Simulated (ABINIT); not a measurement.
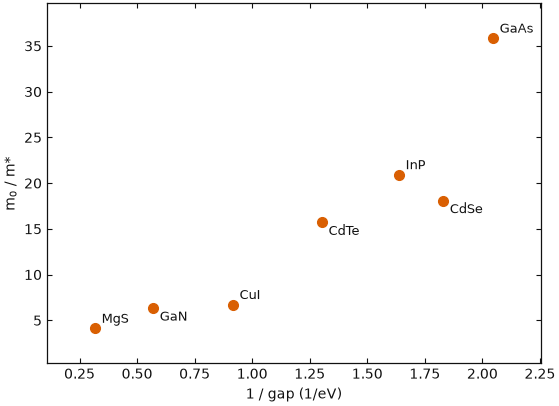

Inverse electron mass at the conduction-band bottom at Γ (harmonic mean of the principal masses, from density-functional perturbation theory in ABINIT) against the inverse direct gap on the same cell, functional and potentials, for zincblende compounds. No spin polarisation, no spin-orbit coupling; potentials: PseudoDojo NC SR LDA v0.4.1 standard, PseudoDojo NC SR PBE v0.4.1 standard and PseudoDojo NC SR PBEsol v0.4 stringent.

**How does the electron mass follow the gap?**

The two-band k·p rule m0/m* = 1 + Ep/Eg turns each pair into an energy Ep: GaAs 17.0, CdSe 9.3, InP 12.2, CdTe 11.3, CuI 6.3, GaN 9.4 and MgS 9.9 eV, with a median of 9.9 eV. Ep varies from compound to compound, so the gap fixes the mass only roughly.

| compound | functional | a (Å) | gap at Γ (eV) | m*/m0 |
| --- | --- | --- | --- | --- |
| GaAs | LDA | 5.601 | 0.489 | 0.0279 |
| CdSe | PBE | 6.141 | 0.547 | 0.055 |
| InP | PBEsol | 5.861 | 0.611 | 0.048 |
| CdTe | PBE | 6.482 | 0.768 | 0.064 |
| CuI | PBE | 6.063 | 1.093 | 0.149 |
| GaN | PBE | 4.507 | 1.759 | 0.158 |
| MgS | LDA | 5.666 | 3.166 | 0.243 |

This Ep is only what the two-band rule gives at this level of theory; tabulated Kane energies are larger. An understated gap makes such a mass too light. Spin-orbit coupling is left out, which matters for I, Te, In, Se and As. GaAs: the cell was built by a generator and isn't the measured one. The usual form of CdSe is wurtzite, though both occur. CdTe: the cell was built from a pattern and not relaxed, so its bond lengths can be off. The usual form of GaN is wurtzite. The usual form of MgS is rocksalt.

Cost: 14 timed runs behind this (inputs of 2 atoms) took 18 s to 6 min of wall time each (median 49 s), on 1 to 4 threads or MPI ranks of various Arm Neoverse and Intel Xeon processors. Among them: LDA single point (2 runs), 19 to 43 s each on one thread; PBEsol single point, 39 s on one thread; PBE single point (4 runs), 19 s to 2.8 min each on 1 to 4 threads or MPI ranks. The times give a sense of scale, and aren't a controlled comparison. The hosts were shared with other jobs, which can slow a run.
